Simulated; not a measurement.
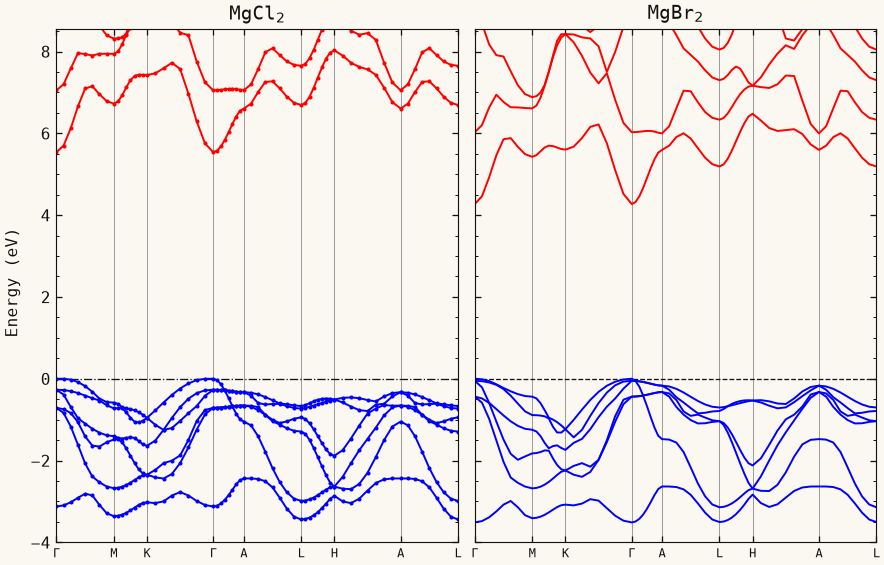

Band structures of two compounds with space group P-3m1 and 3 atoms in the cell that differ in one element, each in its own cell. Zero is the valence-band top, or the Fermi level for a metal. Computed with an electronic-structure code: DFT, PBE, all-electron LAPW, scalar-relativistic, no spin polarisation.

Question: What does putting Br in place of Cl do to the gap?

Answer: Gaps along the path: MgCl2 5.54 eV (direct), at 22.7 Å³ per atom; MgBr2 4.27 eV (direct), at 26.2 Å³ per atom. Going from Cl to the heavier Br narrows the gap by 1.27 eV.

MgBr2: the atoms aren't at rest in this cell (largest force 0.3 eV/Å), so the relaxed material can differ.

Of two timed runs behind this (inputs of 3 atoms), the shorter took 11 s of wall time and the longer 19 s, on one thread (processor not recorded). The program was a development build.
